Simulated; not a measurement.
Geometry relaxation of LaAl$_{2}$Ge$_{2}$

System: LaAl$_{2}$Ge$_{2}$ (5 atoms in the cell).
Method: DFT r2SCAN, scalar-relativistic, plane waves, PAW, no spin polarisation.

The structure derives from an entry of the Crystallography Open Database. It belongs to a series of runs on one base structure; here: volume × 1.040. Figures and captions count atoms from 1; the log counts them from 0 in places.

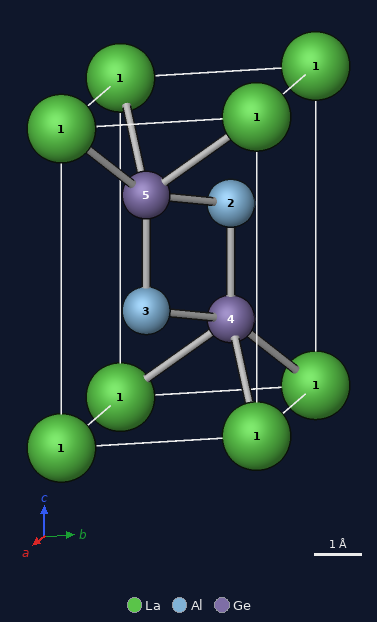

**Figure 1.** The input geometry (ball-and-stick view of the cell of the calculation, seen slightly off an axis; atoms are numbered from 1 in the order of the input). Near neighbours in the crystal (not all of them lie inside the picture): La has 6 Ge at 3.18 Å; Al has 4 Ge at 2.59 to 2.60 Å; Ge has 4 Al at 2.59 to 2.60 Å and 3 La at 3.18 Å.

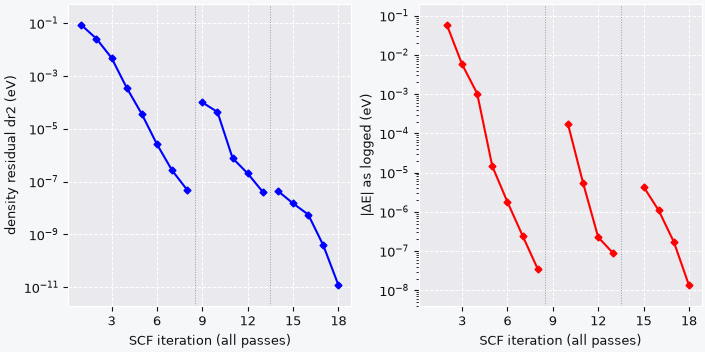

**Figure 2.** Convergence of the self-consistent field: density residual dr2 and size of the energy change against the SCF iteration. The dotted lines part the SCF passes of the relaxation: geometry steps, rejected trials and re-solves on a re-selected basis. The passes take 8, 5 and 5 iterations.

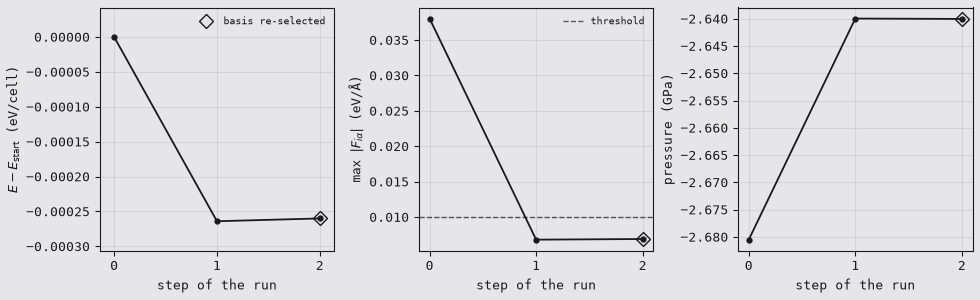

**Figure 3.** Progress of the relaxation, step by step (the first geometry is step 0 here and step 1 in the log). The largest moves relative to the cell, 0.005 Å, are those of Ge4 and Ge5. By element the largest moves are Ge 0.005 Å, Al 0.001 Å. La stays in place. Distances before and after: Al2–Ge4 2.597 → 2.590 Å. The space group stays P-3m1 (No. 164). Over 1 geometry step the energy falls by 0.3 meV per cell of the calculation. Largest force component: 0.038 eV/Å at the start, 0.0069 eV/Å at the end. The pressure goes from −2.68 to −2.64 GPa. A last SCF at the same geometry on a re-selected plane-wave basis shifts the energy by +0.0 meV per cell of the calculation. (Atoms are counted from 1 in the order of the input.)

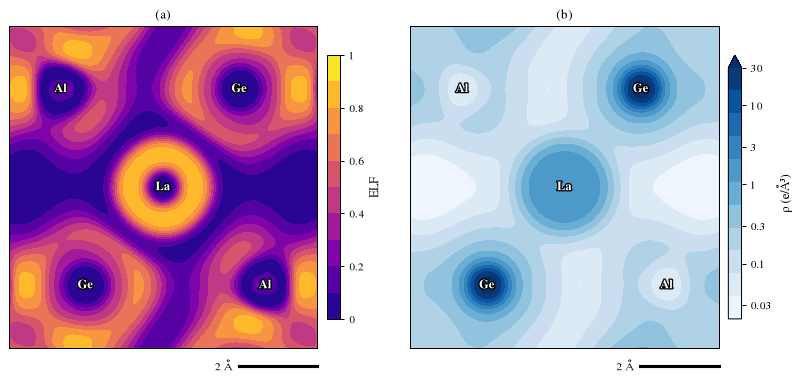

**Figure 4.** (a) electron localisation function; (b) valence pseudo-density on the (110) plane of the conventional cell. The section cuts through La, Al and Ge sites. Away from the nuclei the density in this plane falls to 0.02 e/Å³ at its lowest. The strong features right at La lie inside the PAW spheres (semicore, d or f shells) and say nothing about bonding. The fields are those of the smooth PAW valence density.

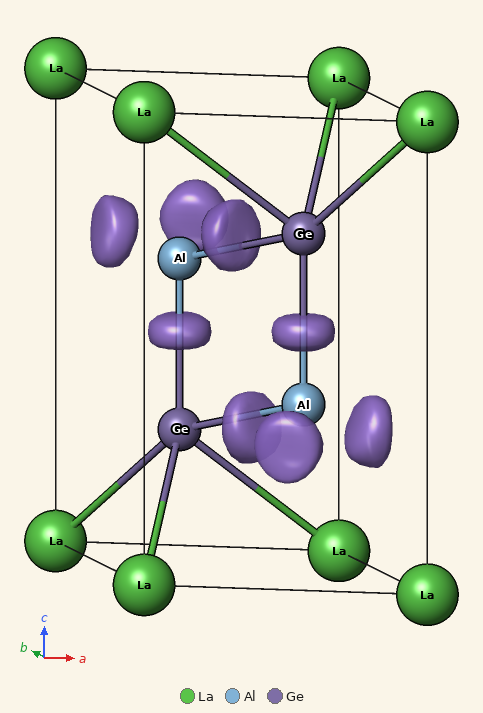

**Figure 5.** Isosurface of the electron localisation function at 0.75 (purple), seen slightly off an axis. Only the valence region is drawn (cores and ρ < 0.01 e/Å³ removed). Sticks mark near contacts. The outline is the cell set on symmetry axes. The ELF exceeds this value in eight regions between bonded Al–Ge atoms (shared pairs), counted in one cell of 5 atoms. La–Ge (3.18 Å): the ELF peaks at about 0.55 in the valence shell of Ge, 1.2 Å from its nucleus, and drops to about 0.15 between the two atoms, which marks ionic bonding with no shared pair.

The input and output of the run follow.

**Input file**
```yaml
crystal:
  lattice:
    - [4.3350278214, 0.0, 0.0]
    - [-2.1675139107, 3.7542442194, 0.0]
    - [0.0, 0.0, 7.1729988377]
  atoms:
    - { symbol: La, position: [0.0, 0.0, 0.0] }
    - { symbol: Al, position: [0.3333333333, 0.6666666667, 0.6353853139] }
    - { symbol: Al, position: [0.6666666667, 0.3333333333, 0.3646146861] }
    - { symbol: Ge, position: [0.3333333333, 0.6666666667, 0.2733946307] }
    - { symbol: Ge, position: [0.6666666667, 0.3333333333, 0.7266053693] }
basis:
  ecutwfc: 500
  ecutrho_ratio: 4
kpoints:
  mp_grid: { grid: [8, 8, 4] }
hamiltonian:
  xc: r2scan
scf:
  occupations: { method: gaussian, width: 0.05 }
output:
  forces: true
  stress: true
  eigenvalues: true
  write_density: true
  write_potential: true
  elf: true
  volumetric_format: npy
relax:
  f_tol: 0.01
  max_steps: 40
  cell: { stress_tol: 0.1, fix: [volume] }
```

Run as:
```bash
dft run input.yaml --threads 4 --pin off --max-ram 8192MiB --backend cpu --events-out ev --progress --plain --runs-dir out
```

**The program's output**
```
Engine: dft, aarch64-unknown-linux-gnu
Pseudopotentials: kind: paw
Pseudopotential: La, paw, valence charge 11, recommended cutoff 500 eV (meta_gga), La.paw
Pseudopotential: Al, paw, valence charge 3, recommended cutoff 500 eV (meta_gga), Al.paw
Pseudopotential: Ge, paw, valence charge 14, recommended cutoff 500 eV (meta_gga), Ge.paw
Functional definition: r2SCAN
  parameter k0 = 0.174
  parameter k1 = 0.065
  parameter a1 = 4.9479
  exchange = r2scan_x(k0 = k0, k1 = k1, a1 = a1)
  correlation = r2scan_c
Crystal: 5 atoms, lattice volume = 116.739 Å³
Basis set: ecut = 500 eV, 2949 PW (Γ), exchange–correlation on 128×128×216 points (64 copies of the dense FFT grid, shifted against one another)
Bands: 28, of which v1, the nominal top of the filled ones, is band 23 counted from 1 (22 counted from 0)
Symmetry: 12 space group operations
Space group: P-3m1 (ITA 164), of the structure as read, at distance tolerance 4.9e-5 Å
k-points: 35 of 256
Non-local potential: La, projectors of the file, l = 0: 3, l = 1: 2, l = 2: 2, l = 3: 3
Non-local potential: Al, projectors of the file, l = 0: 2, l = 1: 2, l = 2: 1
Non-local potential: Ge, projectors of the file, l = 0: 2, l = 1: 2, l = 2: 3, l = 3: 1
PAW form: soft (Blöchl's): semilocal exchange-correlation on the pseudo side does not see the compensation charge
PAW frozen core: La, regenerated for the run's functional (the file was generated under x = pbe(κ = 0.804, μ = 0.2195149727645171), c = pbe(β = 0.06672455060314922))
PAW frozen core: Al, regenerated for the run's functional (the file was generated under x = pbe(κ = 0.804, μ = 0.2195149727645171), c = pbe(β = 0.06672455060314922))
PAW frozen core: Ge, regenerated for the run's functional (the file was generated under x = pbe(κ = 0.804, μ = 0.2195149727645171), c = pbe(β = 0.06672455060314922))
PAW one-centre angular grid: La, 974 points (default); XC on 160 Gauss nodes
PAW one-centre angular grid: Al, 302 points (default); XC on 160 Gauss nodes
PAW one-centre angular grid: Ge, 590 points (default); XC on 160 Gauss nodes
Initial density: superposition of atomic densities (neutral atoms: chi_scale 0, normalization atom), corrected by the library's trained network
Initial wavefunctions: pseudopotential atomic-orbital guess
Functional: x = r2scan, c = r2scan; τ floored in thin density (d = 2e-4 eV/Å³)
SCF iter   1: F=—  HF=-15953.960563 eV  |F-HF|=—  |Δ(HF+E_count)|=         —  Δρ=6.91e-3  dr2=8.52e-2  dr2_τ=1.52e-2  ethr=1.77e-3  ⟨swp⟩=6.3  Hψ=4327  notcnv=0
preconditioner: auto → Kerker (q_TF=auto, 2.328 Å⁻¹)  [metal: Δε(μ)=0.013 eV  Ē_g=6.478 eV  σ=0.050 eV  W_gap=0.15  n_scr=22 (ndim 8)  ℏωp=14.2 eV  f_vac=0.000  D(μ)=2.57/eV (n_scr^D=22)]
SCF iter   2: F=—  HF=-15954.018774 eV  |F-HF|=—  |Δ(HF+E_count)|=   5.82e-2  Δρ=3.48e-3  dr2=2.58e-2  dr2_τ=3.46e-4  ethr=1.89e-4  ⟨swp⟩=3.3  Hψ=2347  notcnv=0  defer=38
SCF iter   3: F=—  HF=-15954.012962 eV  |F-HF|=—  |Δ(HF+E_count)|=   5.81e-3  Δρ=1.59e-3  dr2=4.84e-3  dr2_τ=9.27e-5  ethr=5.73e-5  ⟨swp⟩=3.5  Hψ=1945  notcnv=0  defer=38
SCF iter   4: F=—  HF=-15954.011919 eV  |F-HF|=—  |Δ(HF+E_count)|=   1.04e-3  Δρ=4.79e-4  dr2=3.58e-4  dr2_τ=8.53e-6  ethr=1.07e-5  ⟨swp⟩=2.2  Hψ=1846  notcnv=0  defer=38
SCF iter   5: F=—  HF=-15954.011933 eV  |F-HF|=—  |Δ(HF+E_count)|=   1.46e-5  Δρ=1.54e-4  dr2=3.62e-5  dr2_τ=5.94e-7  ethr=7.96e-7  ⟨swp⟩=2.1  Hψ=1839  notcnv=0  defer=38
SCF iter   6: F=—  HF=-15954.011935 eV  |F-HF|=—  |Δ(HF+E_count)|=   1.79e-6  Δρ=4.01e-5  dr2=2.61e-6  dr2_τ=4.24e-8  ethr=8.05e-8  ⟨swp⟩=2.0  Hψ=1747  notcnv=0  defer=38
SCF iter   7: F=—  HF=-15954.011935 eV  |F-HF|=—  |Δ(HF+E_count)|=   2.48e-7  Δρ=1.00e-5  dr2=2.67e-7  dr2_τ=7.03e-10  ethr=5.80e-9  ⟨swp⟩=2.0  Hψ=1711  notcnv=0  defer=38
SCF iter   8: F=-15954.011935 eV  HF=-15954.011935 eV  |F-HF|=2.67e-8  |Δ(HF+E_count)|=   3.53e-8  Δρ=3.82e-6  dr2=4.86e-8  dr2_τ=2.12e-10  ethr=2.22e-10  ⟨swp⟩=15.1  Hψ=7382  notcnv=0
SCF 1 converged in 8 iterations: F = -15954.011935 eV  dr2 = 4.86e-8
  greatest PAW one-centre occupation: 0.998 electrons in one spin orbital (limit 2), on the Ge atom at site 4 (counted from 0), in its partial waves of l = 2
relax step   1: F+E_penalty+E_count = -15954.01193526 eV  Δ(F+E_penalty+E_count) = +0.000e0 eV  max|allowed force component| = 3.804e-2 eV/Å  Δτ_max = 0.0000 Å  P = -2.681 GPa  Ω = 116.739 Å³  fix = [volume]  reactions: volume -2.681 GPa  (8 SCF iters, dr2 threshold 1.00e-7 eV, accepted)
Basis set: ecut = 500 eV, 2973 PW (Γ), exchange–correlation on 128×128×216 points (64 copies of the dense FFT grid, shifted against one another)
Initial density: handed on by an earlier stage of this run
Initial wavefunctions: those handed on with the density
iter 1 solved again at ethr=1.99e-7 eV; its pass at ethr=3.10e-3 eV (dr2=8.94e-5 eV) is discarded
SCF iter   1: F=—  HF=-15954.012030 eV  |F-HF|=—  |Δ(HF+E_count)|=         —  Δρ=2.58e-4  dr2=1.00e-4  dr2_τ=1.85e-4  ethr=1.99e-7  ⟨swp⟩=2.7  Hψ=5932  notcnv=0
preconditioner: auto → Kerker (q_TF=auto, 2.328 Å⁻¹)  [metal: Δε(μ)=0.012 eV  Ē_g=6.213 eV  σ=0.050 eV  W_gap=0.13  n_scr=22 (ndim 8)  ℏωp=14.2 eV  f_vac=0.001  D(μ)=2.69/eV (n_scr^D=22)]
SCF iter   2: F=—  HF=-15954.012204 eV  |F-HF|=—  |Δ(HF+E_count)|=   1.74e-4  Δρ=1.73e-4  dr2=4.35e-5  dr2_τ=2.07e-7  ethr=1.99e-7  ⟨swp⟩=2.0  Hψ=1281  notcnv=0
SCF iter   3: F=—  HF=-15954.012199 eV  |F-HF|=—  |Δ(HF+E_count)|=   5.49e-6  Δρ=3.17e-5  dr2=7.79e-7  dr2_τ=6.99e-8  ethr=9.66e-8  ⟨swp⟩=2.0  Hψ=1209  notcnv=0
SCF iter   4: F=—  HF=-15954.012199 eV  |F-HF|=—  |Δ(HF+E_count)|=   2.26e-7  Δρ=1.59e-5  dr2=2.04e-7  dr2_τ=3.66e-9  ethr=2.01e-10  ⟨swp⟩=10.5  Hψ=7812  notcnv=0
SCF iter   5: F=-15954.012199 eV  HF=-15954.012199 eV  |F-HF|=4.46e-8  |Δ(HF+E_count)|=   8.77e-8  Δρ=6.33e-6  dr2=4.08e-8  dr2_τ=7.07e-10  ethr=2.01e-10  ⟨swp⟩=8.1  Hψ=6041  notcnv=0
SCF 2 converged in 5 iterations: F = -15954.012199 eV  dr2 = 4.08e-8
relax step   2: F+E_penalty+E_count = -15954.01219889 eV  Δ(F+E_penalty+E_count) = -2.636e-4 eV  max|allowed force component| = 6.808e-3 eV/Å  Δτ_max = 0.0048 Å  P = -2.640 GPa  Ω = 116.739 Å³  energy of the carried Pulay correction = -1.457e-17 eV  fix = [volume]  reactions: volume -2.640 GPa  (5 SCF iters, dr2 threshold 9.04e-8 eV, accepted)
Initial wavefunctions: pseudopotential atomic-orbital guess (no wavefunctions were taken with the density)
iter 1 solved again at ethr=1.30e-7 eV; its pass at ethr=3.10e-3 eV (dr2=5.85e-5 eV) is discarded
SCF iter   1: F=—  HF=-15954.012189 eV  |F-HF|=—  |Δ(HF+E_count)|=         —  Δρ=1.75e-5  dr2=4.41e-8  dr2_τ=2.17e-9  ethr=1.30e-7  ⟨swp⟩=3.7  Hψ=7290  notcnv=0
preconditioner: auto → Kerker (q_TF=auto, 2.328 Å⁻¹)  [metal: Δε(μ)=0.011 eV  Ē_g=6.209 eV  σ=0.050 eV  W_gap=0.12  n_scr=22 (ndim 8)  ℏωp=14.2 eV  f_vac=0.001  D(μ)=2.69/eV (n_scr^D=22)]
SCF iter   2: F=—  HF=-15954.012193 eV  |F-HF|=—  |Δ(HF+E_count)|=   4.37e-6  Δρ=8.97e-6  dr2=1.50e-8  dr2_τ=1.24e-8  ethr=9.80e-11  ⟨swp⟩=3.0  Hψ=2131  notcnv=0
SCF iter   3: F=—  HF=-15954.012194 eV  |F-HF|=—  |Δ(HF+E_count)|=   1.09e-6  Δρ=3.72e-6  dr2=5.70e-9  dr2_τ=1.81e-9  ethr=3.32e-11  ⟨swp⟩=2.0  Hψ=1442  notcnv=0
SCF iter   4: F=—  HF=-15954.012195 eV  |F-HF|=—  |Δ(HF+E_count)|=   1.72e-7  Δρ=9.52e-7  dr2=3.86e-10  dr2_τ=1.31e-10  ethr=1.27e-11  ⟨swp⟩=2.0  Hψ=1405  notcnv=0
SCF iter   5: F=-15954.012195 eV  HF=-15954.012195 eV  |F-HF|=1.27e-10  |Δ(HF+E_count)|=   1.35e-8  Δρ=1.20e-7  dr2=1.20e-11  dr2_τ=1.35e-12  ethr=1.00e-12  ⟨swp⟩=7.3  Hψ=5429  notcnv=0
SCF 3 converged in 5 iterations: F = -15954.012195 eV  dr2 = 1.20e-11
relax step   3: F+E_penalty+E_count = -15954.01219461 eV  Δ(F+E_penalty+E_count) = +4.284e-6 eV  max|allowed force component| = 6.903e-3 eV/Å  Δτ_max = 0.0000 Å  P = -2.640 GPa  Ω = 116.739 Å³  fix = [volume]  reactions: volume -2.640 GPa  stress off target by 2.88e-2 GPa on what of the cell is left free  SCF on the basis re-selected at this cell (its energy is not comparable with the rows above)  (5 SCF iters)
basis re-selected at this cell: Δ(F+E_penalty+E_count) = +4.284e-6 eV, ΔP = -0.000 GPa vs the last step (what re-selecting the basis moved, of the pressure what is left beyond the Pulay correction that the steps carried, after the strain that the cell walked since its last selection, with what the two solves' SCF thresholds leave and, on support functions, any second-order correction that the steps lacked; it is no measure of the basis error at this ecutwfc). This SCF's stress stands 2.88e-2 GPa from its target on what of the cell is left free (relax.cell.stress_tol is 1.00e-1 GPa) and its largest allowed force component is 6.90e-3 eV/Å (relax.f_tol is 1.00e-2 eV/Å): within both
SCF converged after 5 iterations
Free energy (F): -15954.012195 eV
Harris-Foulkes:  -15954.012195 eV  (|F-HF|=1.27e-10)
Internal energy: -15954.008837 eV  (E = F + TS)
E sigma→0 (E₀):  -15954.010516 eV
Entropy (-TS):   -0.003358 eV (-0.672 meV/atom)
Fermi energy:    9.287522 eV
--- Per-component energies (eV) ---
  E_band       = -338.128483
  E_kinetic    = 458.333898
  E_local      = -5651.983623  (includes V_loc(G=0)·N_el)
  E_nonlocal   = 952.381836
  E_hartree    = 2481.619452
  E_xc         = -343.552141
  E_vxc        = -357.745719  (∫ρ·V_xc dr)
  E_paw        = -10451.552729  (= ΣΔE_a)
  E_vpaw       = -720.447679  (= ΣTr[D̂ρ^β])
  E_aug_tail   = 0.000029  (compensation charges beyond the density's cutoff)
  E_vtau       = 18.093962  (kinetic-family band-sum trace: ∫τ·v_τ [+ j·A + Jᵃ·Aᵃ] dr)
  E_ewald      = -3397.032322
  E_core_change = -2.223235  (= ΣΔE_core)
  E_smearing   = -0.003358  (= −TS)
  E_closure    = -0.000000  (closes the sum)
  Σ components = -15954.012195   (vs F -15954.012195, Δ=0.00e0)
--- Forces (eV/Å), atoms counted from 1 ---
  atom   1  La     0.00000000     0.00000000     0.00000000
  atom   2  Al    -0.00000000     0.00000000    -0.00098717
  atom   3  Al     0.00000000    -0.00000000     0.00098717
  atom   4  Ge    -0.00000000     0.00000000    -0.00690263
  atom   5  Ge     0.00000000    -0.00000000     0.00690263
  max |Σ_I F_I| component: 1.05e-30 eV/Å
--- Stress (GPa, compression-positive) ---
       -2.625615       0.000000      -0.000000
        0.000000      -2.625615       0.000000
       -0.000000       0.000000      -2.668847
  P = ⅓ Tr σ = -2.6400 GPa (-26.400 kbar)
--- Band table (eV; the first three rows and the last of 35) ---
  k-point 0: bands = ["-25.1003", "-15.6715", "-15.6715", "-15.6707", "-15.6707", "-15.6531", "-15.6529", "-15.6417", "-15.6417", "-15.6403", "-15.6403", "-8.5478", "-8.2482", "-8.2482", "-2.3729", "-0.1066", "3.8944", "6.8765", "6.8765", "8.3015", "8.5847", "8.5847", "9.0703", "9.7055", "10.3192", "10.3192", "10.7093", "10.8150"]
  k-point 1: bands = ["-25.1003", "-15.6724", "-15.6724", "-15.6699", "-15.6699", "-15.6532", "-15.6528", "-15.6415", "-15.6415", "-15.6404", "-15.6404", "-8.5521", "-8.2482", "-8.2482", "-2.2145", "-0.4481", "4.4647", "7.0266", "7.0266", "7.6708", "8.1605", "8.1605", "8.5423", "9.8885", "10.1790", "10.1790", "10.9040", "10.9040"]
  k-point 2: bands = ["-25.1003", "-15.6729", "-15.6729", "-15.6694", "-15.6694", "-15.6532", "-15.6527", "-15.6413", "-15.6413", "-15.6406", "-15.6406", "-8.5565", "-8.2481", "-8.2481", "-1.9928", "-0.8249", "5.3498", "6.5579", "7.3531", "7.3531", "7.6330", "7.6330", "8.6089", "9.7171", "10.0339", "10.0339", "10.9865", "10.9865"]
  k-point 34: bands = ["-25.0726", "-15.6718", "-15.6700", "-15.6699", "-15.6661", "-15.6508", "-15.6506", "-15.6429", "-15.6417", "-15.6414", "-15.6390", "-8.5580", "-8.4521", "-8.4104", "-0.5055", "-0.0282", "3.2881", "3.4803", "4.9861", "6.0398", "6.4344", "7.0448", "9.5970", "10.1240", "10.8442", "10.8899", "11.1145", "11.1368"]
--- Relaxed structure (2 steps of the walk, 2 accepted, 1 SCFs on fresh bases) ---
  F+E_penalty+E_count = -15954.01219461 eV   max|allowed force component| = 6.903e-3 eV/Å   (the final SCF, on the basis selected at the relaxed cell)
  cell:  # Å, volume = 116.7388 Å³
    - [4.337728830935218, -2.733258037745057e-33, -1.9979041014967799e-19]
    - [-2.168864415467609, 3.756583362318072, 9.989520507483979e-20]
    - [-3.3058527853529684e-19, 1.507537939450068e-33, 7.1640686776061715]
  atoms:
    - { symbol: La, position: [-3.160691794374936e-36, 2.0520028339377127e-35, -4.4749529635705784e-36] }
    - { symbol: Al, position: [0.33333333333333326, 0.6666666666666665, 0.6355898714889193] }
    - { symbol: Al, position: [0.6666666666666666, 0.33333333333333326, 0.3644101285110806] }
    - { symbol: Ge, position: [0.33333333333333326, 0.6666666666666665, 0.2740629507912689] }
    - { symbol: Ge, position: [0.6666666666666666, 0.33333333333333326, 0.725937049208731] }
```

**Trajectory as extended XYZ (Å, eV, eV/Å), 3 frames, from step=1 to step=3**
```
5
Lattice="4.3350 0.0000 0.0000 -2.1675 3.7542 0.0000 0.0000 0.0000 7.1730" Properties=species:S:1:pos:R:3:forces:R:3 step=1 energy=-15954.01194 pressure_GPa=-2.68
La    0.0000    0.0000    0.0000    0.0000   0.0000   0.0000
Al    0.0000    2.5028    4.5576    0.0000   0.0000  -0.0128
Al    2.1675    1.2514    2.6154    0.0000   0.0000   0.0128
Ge    0.0000    2.5028    1.9611    0.0000   0.0000   0.0380
Ge    2.1675    1.2514    5.2119    0.0000   0.0000  -0.0380
5
Lattice="4.3377 0.0000 0.0000 -2.1689 3.7566 0.0000 0.0000 0.0000 7.1641" Properties=species:S:1:pos:R:3:forces:R:3 step=2 energy=-15954.01220 pressure_GPa=-2.64
La    0.0000    0.0000    0.0000    0.0000   0.0000   0.0000
Al    0.0000    2.5044    4.5534    0.0000   0.0000  -0.0011
Al    2.1689    1.2522    2.6107    0.0000   0.0000   0.0011
Ge    0.0000    2.5044    1.9634    0.0000   0.0000  -0.0068
Ge    2.1689    1.2522    5.2007    0.0000   0.0000   0.0068
5
Lattice="4.3377 0.0000 0.0000 -2.1689 3.7566 0.0000 0.0000 0.0000 7.1641" Properties=species:S:1:pos:R:3:forces:R:3 step=3 energy=-15954.01219 pressure_GPa=-2.64
La    0.0000    0.0000    0.0000    0.0000   0.0000   0.0000
Al    0.0000    2.5044    4.5534    0.0000   0.0000  -0.0010
Al    2.1689    1.2522    2.6107    0.0000   0.0000   0.0010
Ge    0.0000    2.5044    1.9634    0.0000   0.0000  -0.0069
Ge    2.1689    1.2522    5.2007    0.0000   0.0000   0.0069
```

**Key numbers**

```csv
quantity,value
outcome,converged
space group (tolerance 0.01 Å),P-3m1 (164)
electrons treated,45
free energy,−15954.0122 eV
Fermi energy,9.288 eV
gap on the k-point mesh,none (metallic)
pressure,−2.64 GPa
final volume,116.74 Å³
largest force (length of the vector) at the end,0.007 eV/Å
final cell,"a = 4.338 Å, b = 4.338 Å, c = 7.164 Å, α = 90.00°, β = 90.00°, γ = 120.00°"
hardware,"4 threads of Arm Neoverse V1, 24 GiB of memory available, shared host"
wall time,17 s (CPU time 65 s)
peak memory,0.75 GiB
```
